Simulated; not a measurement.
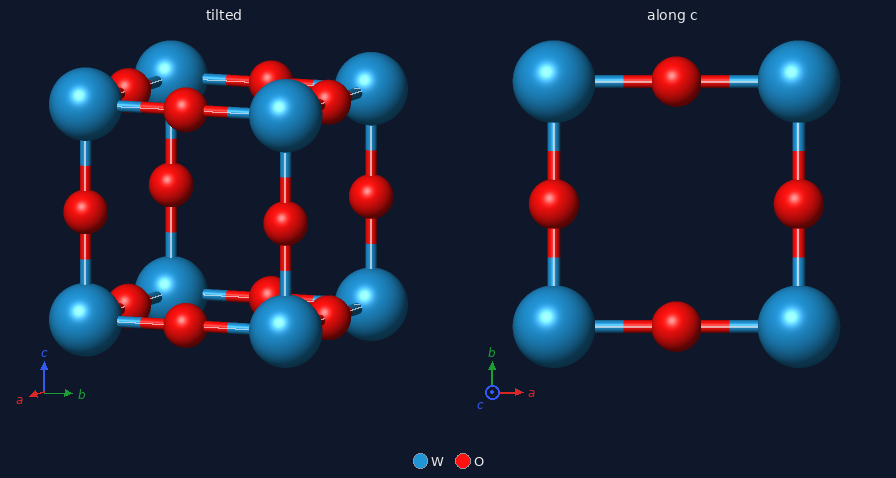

The image is a ball-and-stick drawing of a crystal, viewed slightly off an axis and along the c axis. The conventional unit cell is drawn as a box.

WO$_{3}$, ReO₃ type, space group Pm-3m (No. 221), a = 3.796 Å, b = 3.796 Å, c = 3.796 Å, α = 90.00°, β = 90.00°, γ = 90.00°. Starting structure: a structure listed in the Materials Project. Earlier steps of the study may have refined or changed the cell and positions. The program was used for an electronic-structure calculation on it.

This one geometry was computed with an electronic-structure code (DFT, plane waves, PAW) at six levels of theory: LDA, PBE, LC-wPBE, PBE0, Hartree-Fock and HSE06. It was relaxed beforehand with r2SCAN.

> Which level gives the highest pressure at this volume, and what does that say about its equilibrium volume?

Highest: PBE (5.7 GPa), which points to the largest equilibrium volume. Lowest, with the smallest volume: Hartree-Fock (-10.1 GPa). Levels within 0.5 GPa of each other can't be told apart.

> How does the band gap change with the level of theory?

LDA: a gap of 0.53 eV, indirect; PBE: a gap of 0.65 eV, indirect; HSE06: a gap of 1.68 eV, indirect; PBE0: a gap of 2.41 eV, indirect; LC-wPBE: a gap of 6.72 eV, indirect; Hartree-Fock: a gap of 9.34 eV, indirect.

> Collect the results in a table.

| level | cutoff (eV) | k-mesh of the run's cell | gap (eV) | pressure (GPa) |
| --- | --- | --- | --- | --- |
| LDA | 420 | 6×6×6 | 0.53 | -4.0 |
| PBE | 420 | 6×6×6 | 0.65 | 5.7 |
| LC-wPBE | 420 | 4×4×4 | 6.72 | -6.2 |
| PBE0 | 420 | 4×4×4 | 2.41 | -2.9 |
| Hartree-Fock | 420 | 4×4×4 | 9.34 | -10.1 |
| HSE06 | 420 | 4×4×4 | 1.68 | -2.9 |

Gaps are taken on the k-mesh, the band path or extra points of each run.

Time and hardware: 6 timed runs behind this (inputs of 4 atoms) took 1.1 to 26 s of wall time each (median 18 s), on 2 threads of Arm Neoverse V1. For example: LDA single point, 1.1 s; PBE band structure, 1.6 s; LC-wPBE single point, 15 s; PBE0 single point, 22 s; HSE06 single point, 22 s. Launch command: `dft run input.yaml --threads 2 --pin off --max-ram 2211MiB --backend cpu --events-out ev --progress --plain --runs-dir out`. The times give a sense of scale, and aren't a controlled comparison. The hosts were shared with other jobs. The program was a development build.
